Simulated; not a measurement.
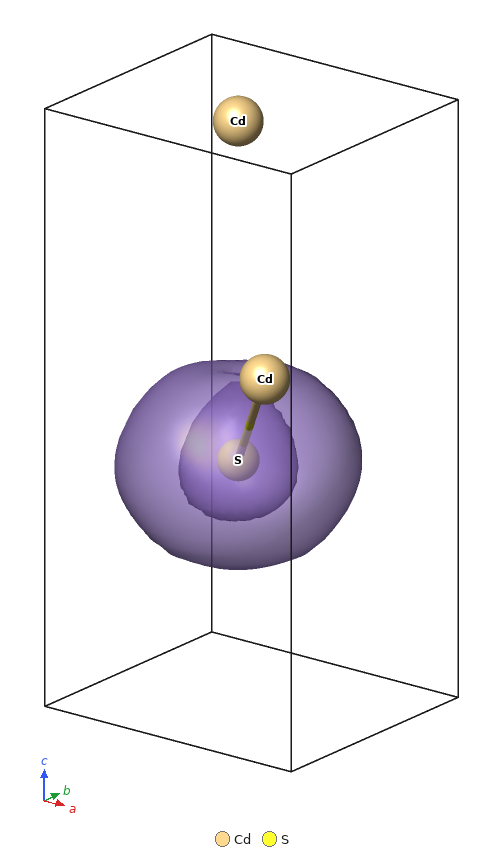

Figure 1: Cd₂S. Isosurface of the electron localisation function at 0.75 (purple), seen slightly off an axis. Only the valence region is drawn (cores and ρ < 0.01 e/Å³ removed). Sticks mark near contacts.

Space group P3m1; a cell that goes back to a database of computed crystals (as listed there, or changed since), not necessarily the ambient phase.

These are results of Kohn-Sham DFT of a periodic cell, PBE0 form with a typed share of exact exchange, built-in PAW, not measurements.

In a PAW calculation such maps are meaningful between the atoms, not at the nuclei.

Input

```
crystal:
  lattice:
    - [3.962670049, 0.0, 0.0]
    - [-1.9813350245, 3.4317729293, 0.0]
    - [0.0, 0.0, 5.809192]
  atoms:
    - { symbol: Cd, position: [0.3333333333, 0.6666666667, 0.932717] }
    - { symbol: Cd, position: [0.6666666667, 0.3333333333, 0.578735] }
    - { symbol: S, position: [0.3333333333, 0.6666666667, 0.365705] }
hamiltonian:
  xc: { exchange: pbe, correlation: pbe, exx: { coeff: 0.1 } }
  pseudopotentials: { kind: paw }
kpoints:
  mp_grid: { grid: [5, 5, 3] }
scf:
  occupations: { method: fermi_dirac, width: 0.05 }
output:
  forces: true
  stress: true
  eigenvalues: true
  write_density: true
  write_potential: true
  elf: true
  volumetric_format: npy
```

Command:

```sh
dft run input.yaml --threads 2 --pin off --max-ram 5632MiB --backend cpu --events-out ev --progress --plain --runs-dir out
```

Below, planes, directions and counts refer to the conventional cell (a = 3.96 Å, b = 3.96 Å, c = 5.81 Å, α = 90.00°, β = 90.00°, γ = 120.00°).

> Describe the localisation domains.

At this value the surface marks out one region wrapped around S (its valence shell), counted in one cell of 3 atoms. Any copies at cell faces, edges or corners count once.

Values along some short contacts:
Cd–S (2.52 Å): the ELF peaks at about 0.85 in the valence shell of S, 0.8 Å from its nucleus, and is about 0.35 at the midpoint. Cd–S (2.60 Å): the ELF peaks at about 0.90 in the valence shell of S, 0.8 Å from its nucleus, and drops to about 0.15 between the two atoms.

> Does the calculation make it a metal, or give it a gap?

It is gapped, with a Kohn–Sham gap of 1.4 eV on the k-point mesh (the band edges may lie off the mesh, which would make the gap smaller).

The run behind this (3 atoms in its input) took 38 s of wall time on 2 threads of AMD EPYC 7R43 (Zen 3), with a peak memory of 1.3 GiB. The host was shared, so the time is rough. The program was a development build.
